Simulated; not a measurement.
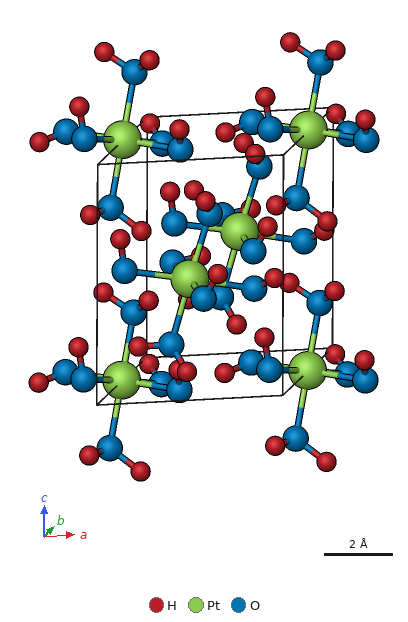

**Figure 1.** The input geometry (ball-and-stick view of the cell of the calculation, seen slightly off an axis).

# PtH$_{8}$O$_{6}$: field-gradient calculation (part 1 of 2)

System: PtH$_{8}$O$_{6}$ (30 atoms in the cell).
Method: DFT, r2SCAN, plane-wave PAW, default files, scalar-relativistic, no spin polarisation.

The structure derives from a Materials Project entry. It belongs to a series of runs on one base structure; here: functional r2SCAN. Figures and captions count atoms from 1; the log counts them from 0 in places.

### Input
```yaml
crystal:
  lattice:
    - [5.561041, 0.0, 0.0]
    - [0.851187, 5.614628, 0.0]
    - [0.621888, 0.006825, 7.318307]
  atoms:
    - { symbol: H, position: [0.611063, 0.8868, 0.845028] }
    - { symbol: H, position: [0.474292, 0.166515, 0.841029] }
    - { symbol: H, position: [0.135745, 0.380651, 0.643214] }
    - { symbol: H, position: [0.891985, 0.258825, 0.743644] }
    - { symbol: H, position: [0.246543, 0.910869, 0.25077] }
    - { symbol: H, position: [0.530104, 0.828979, 0.150669] }
    - { symbol: H, position: [0.15004, 0.477531, 0.333849] }
    - { symbol: H, position: [0.867823, 0.622101, 0.350661] }
    - { symbol: H, position: [0.537868, 0.560357, 0.001507] }
    - { symbol: H, position: [0.436658, 0.455189, 0.512634] }
    - { symbol: H, position: [0.378209, 0.230756, 0.085617] }
    - { symbol: H, position: [0.754103, 0.60575, 0.592273] }
    - { symbol: H, position: [0.028934, 0.945545, 0.983523] }
    - { symbol: H, position: [0.164266, 0.848042, 0.71296] }
    - { symbol: H, position: [0.853679, 0.175483, 0.211863] }
    - { symbol: H, position: [0.946716, 0.026956, 0.484872] }
    - { symbol: Pt, position: [0.49853, 0.997703, 0.505345] }
    - { symbol: Pt, position: [0.999975, 0.500674, 0.004929] }
    - { symbol: O, position: [0.593923, 0.035202, 0.764286] }
    - { symbol: O, position: [0.961609, 0.409865, 0.741426] }
    - { symbol: O, position: [0.408929, 0.964588, 0.242141] }
    - { symbol: O, position: [0.037652, 0.595902, 0.265189] }
    - { symbol: O, position: [0.649059, 0.682616, 0.016421] }
    - { symbol: O, position: [0.314892, 0.340543, 0.512413] }
    - { symbol: O, position: [0.35337, 0.341436, 0.981354] }
    - { symbol: O, position: [0.66471, 0.655186, 0.483904] }
    - { symbol: O, position: [0.134169, 0.801898, 0.923908] }
    - { symbol: O, position: [0.180597, 0.875976, 0.57544] }
    - { symbol: O, position: [0.877265, 0.191238, 0.07402] }
    - { symbol: O, position: [0.810101, 0.129591, 0.426108] }
kpoints:
  mp_grid: { grid: [5, 4, 4] }
scf:
  occupations: { method: fermi_dirac, width: 0.02 }
hamiltonian:
  xc: r2scan
  pseudopotentials: { kind: paw }
output:
  forces: true
  stress: true
  populations: true
  efg:
    quadrupole_moments_barn: { H: 0.00285783, O: -0.02558 }
    contact_densities: true
```

Run on 1 thread of Intel Xeon @ 2.50GHz (Skylake/Cascade Lake), 128 GiB of memory available, shared host.

Command:
```bash
dft run input.yaml --threads 1 --pin off --max-ram 2560MiB --backend cpu --events-out ev --progress --plain --runs-dir out
```

### What the program printed
```
Pt: output.efg is read without spin–orbit coupling, which moves field gradients at and beside such atoms by some per cent and up to a factor of two; PAW files take it under magnetization.noncollinear and magnetization.spin_orbit
Engine: dft, x86_64-unknown-linux-gnu
Pseudopotentials: kind: paw
Pseudopotential: H, paw, valence charge 1, recommended cutoff 500 eV (meta_gga), H.paw
Pseudopotential: Pt, paw, valence charge 18, recommended cutoff 500 eV (meta_gga), Pt.paw
Pseudopotential: O, paw, valence charge 6, recommended cutoff 500 eV (meta_gga), O.paw
Functional definition: r2SCAN
  parameter k0 = 0.174
  parameter k1 = 0.065
  parameter a1 = 4.9479
  exchange = r2scan_x(k0 = k0, k1 = k1, a1 = a1)
  correlation = r2scan_c
Crystal: 30 atoms, lattice volume = 228.501 Å³
Basis set: ecut = 500 eV, 5821 PW (Γ), exchange–correlation on 180×180×216 points (64 copies of the dense FFT grid, shifted against one another)
Bands: 92, of which v1, the nominal top of the filled ones, is band 62 counted from 1 (61 counted from 0)
Symmetry: 1 space group operations
Space group: P1 (ITA 1), of the structure as read, at distance tolerance 6.1e-5 Å
k-points: 42 of 80 (time reversal used)
Non-local potential: H, projectors of the file, l = 0: 2, l = 1: 1
Non-local potential: Pt, projectors of the file, l = 0: 3, l = 1: 2, l = 2: 2, l = 3: 1
Non-local potential: O, projectors of the file, l = 0: 2, l = 1: 2, l = 2: 1
PAW form: soft (Blöchl's): semilocal exchange-correlation on the pseudo side does not see the compensation charge
PAW frozen core: Pt, regenerated for the run's functional (the file was generated under x = pbe(κ = 0.804, μ = 0.2195149727645171), c = pbe(β = 0.06672455060314922))
PAW frozen core: O, regenerated for the run's functional (the file was generated under x = pbe(κ = 0.804, μ = 0.2195149727645171), c = pbe(β = 0.06672455060314922))
PAW one-centre angular grid: H, 302 points (default); XC on 160 Gauss nodes
PAW one-centre angular grid: Pt, 590 points (default); XC on 160 Gauss nodes
PAW one-centre angular grid: O, 302 points (default); XC on 160 Gauss nodes
Initial density: superposition of atomic densities (neutral atoms: chi_scale 0, normalization atom), corrected by the library's trained network
Initial wavefunctions: pseudopotential atomic-orbital guess
Functional: x = r2scan, c = r2scan; τ floored in thin density (d = 2e-4 eV/Å³)
SCF iter   1: F=—  HF=-32147.760640 eV  |F-HF|=—  |Δ(HF+E_count)|=         —  Δρ=9.64e-3  dr2=9.14e-2  dr2_τ=1.45e0  ethr=1.77e-3  ⟨swp⟩=6.0  Hψ=16202  notcnv=0  defer=30
preconditioner: auto → Resta (q_TF=auto, 2.464 Å⁻¹)  ε∞=3.0  [insulator: Δε(μ)=1.917 eV  Ē_g=17.893 eV  σ=0.020 eV  W_gap=1.00  n_scr=56 (ndim 8)  ℏωp=25.5 eV  f_vac=0.092  D(μ)=0.00/eV (n_scr^D=0)  ε∞_Penn≈3.0]
SCF iter   2: F=—  HF=-32147.637423 eV  |F-HF|=—  |Δ(HF+E_count)|=   1.23e-1  Δρ=5.43e-3  dr2=2.08e-2  dr2_τ=3.81e-3  ethr=7.37e-5  ⟨swp⟩=2.2  Hψ=6904  notcnv=0  defer=1084
SCF iter   3: F=—  HF=-32147.641659 eV  |F-HF|=—  |Δ(HF+E_count)|=   4.24e-3  Δρ=1.46e-3  dr2=4.04e-3  dr2_τ=6.61e-4  ethr=1.68e-5  ⟨swp⟩=2.3  Hψ=4724  notcnv=0  defer=1084
SCF iter   4: F=—  HF=-32147.641408 eV  |F-HF|=—  |Δ(HF+E_count)|=   2.51e-4  Δρ=4.31e-4  dr2=3.52e-4  dr2_τ=7.57e-5  ethr=3.26e-6  ⟨swp⟩=2.0  Hψ=4880  notcnv=0  defer=1084
SCF iter   5: F=—  HF=-32147.641416 eV  |F-HF|=—  |Δ(HF+E_count)|=   7.97e-6  Δρ=1.64e-4  dr2=3.69e-5  dr2_τ=6.08e-6  ethr=2.84e-7  ⟨swp⟩=2.0  Hψ=4081  notcnv=0  defer=1084
SCF iter   6: F=—  HF=-32147.641453 eV  |F-HF|=—  |Δ(HF+E_count)|=   3.69e-5  Δρ=7.10e-5  dr2=9.53e-6  dr2_τ=1.39e-6  ethr=2.98e-8  ⟨swp⟩=2.0  Hψ=5046  notcnv=0  defer=1084
SCF iter   7: F=—  HF=-32147.641453 eV  |F-HF|=—  |Δ(HF+E_count)|=   7.18e-7  Δρ=2.72e-5  dr2=1.45e-6  dr2_τ=2.15e-7  ethr=7.69e-9  ⟨swp⟩=2.0  Hψ=4874  notcnv=0  defer=1084
SCF iter   8: F=—  HF=-32147.641454 eV  |F-HF|=—  |Δ(HF+E_count)|=   2.49e-7  Δρ=9.23e-6  dr2=1.78e-7  dr2_τ=2.30e-8  ethr=1.17e-9  ⟨swp⟩=2.0  Hψ=4712  notcnv=0  defer=1084
SCF iter   9: F=-32147.641454 eV  HF=-32147.641454 eV  |F-HF|=1.06e-8  |Δ(HF+E_count)|=   5.34e-8  Δρ=4.38e-6  dr2=3.70e-8  dr2_τ=5.76e-9  ethr=8.06e-11  ⟨swp⟩=11.9  Hψ=20420  notcnv=0
SCF 1 converged in 9 iterations: F = -32147.641454 eV  dr2 = 3.70e-8
  greatest PAW one-centre occupation: 1.000 electrons in one spin orbital (limit 2), on the Pt atom at site 17 (counted from 0), in its partial waves of l = 0
SCF converged after 9 iterations
Free energy (F): -32147.641454 eV
Harris-Foulkes:  -32147.641454 eV  (|F-HF|=1.06e-8)
Internal energy: -32147.641454 eV  (E = F + TS)
E sigma→0 (E₀):  -32147.641454 eV
Fermi energy:    4.965317 eV
--- Per-component energies (eV) ---
  E_band       = -1437.952007
  E_kinetic    = 3586.396443
  E_local      = -11537.906421  (includes V_loc(G=0)·N_el)
  E_nonlocal   = 997.380574
  E_hartree    = 4278.834788
  E_xc         = -1511.971921
  E_vxc        = -2133.997258  (∫ρ·V_xc dr)
  E_paw        = -20886.390532  (= ΣΔE_a)
  E_vpaw       = -1046.181379  (= ΣTr[D̂ρ^β])
  E_aug_tail   = 0.006383  (compensation charges beyond the density's cutoff)
  E_vtau       = 138.681810  (kinetic-family band-sum trace: ∫τ·v_τ [+ j·A + Jᵃ·Aᵃ] dr)
  E_ewald      = -7073.144487
  E_core_change = -0.846280  (= ΣΔE_core)
  E_smearing   = -0.000000  (= −TS)
  E_closure    = 0.000000  (closes the sum)
  Σ components = -32147.641454   (vs F -32147.641454, Δ=0.00e0)
--- Forces (eV/Å), atoms counted from 1 ---
  atom   1  H     -0.07910390     0.41136022    -0.28571813
  atom   2  H      0.16536881    -0.27688753    -0.13916527
  atom   3  H     -0.08202114    -0.03494126     0.04075951
  atom   4  H      0.35184684     0.52001620     0.01661689
  atom   5  H      0.62158011     0.08736180    -0.01345641
  atom   6  H     -0.00408580     0.13595236     0.09110196
  atom   7  H     -0.33634234     0.30902000    -0.22893074
  atom   8  H      0.29056757    -0.03623502    -0.15353075
  atom   9  H      0.43524483     0.37750759     0.08659310
  atom  10  H     -0.54437578    -0.48073216    -0.00838451
  atom  11  H     -0.09063960     0.36972711    -0.39067444
  atom  12  H     -0.28813442     0.16803488    -0.36331826
  atom  13  H      0.17169679    -0.45579957    -0.19431519
  atom  14  H     -0.00494113     0.06482247    -0.44968025
  atom  15  H      0.02405267     0.06812016    -0.51509163
  atom  16  H     -0.36296786     0.26596638    -0.18540118
  atom  17  Pt    -0.05074352    -0.09173730    -0.00198218
  atom  18  Pt     0.07457015     0.02979576    -0.04717218
  atom  19  O     -0.29120774    -0.10044741     0.10399902
  atom  20  O      0.03940227    -0.39691822     0.15124550
  atom  21  O     -0.27720374    -0.38617717     0.23147255
  atom  22  O     -0.12295799    -0.28454732     0.08605750
  atom  23  O     -0.12641967    -0.47174737    -0.03750108
  atom  24  O      0.56966596     0.09532463     0.08182021
  atom  25  O     -0.31575747    -0.16363623     0.42877753
  atom  26  O      0.14318826     0.24057720     0.43816289
  atom  27  O     -0.31294246     0.03137617     0.35039347
  atom  28  O      0.33866569     0.04953828     0.29466764
  atom  29  O      0.10327775     0.31757595     0.31537454
  atom  30  O     -0.03923631    -0.36217593     0.29716648
  max |Σ_I F_I| component: 1.13e-4 eV/Å
--- Stress (GPa, compression-positive) ---
       -6.045811      -0.103041       0.038489
       -0.103032      -6.200490      -0.085715
        0.038496      -0.085716      -5.376443
  P = ⅓ Tr σ = -5.8742 GPa (-58.742 kbar)
```

The run behind this (30 atoms in its input) took 3.6 min (wall time) on one thread of Intel Xeon Platinum 8259CL (Skylake/Cascade Lake). The machine was shared, and the program was a development build.
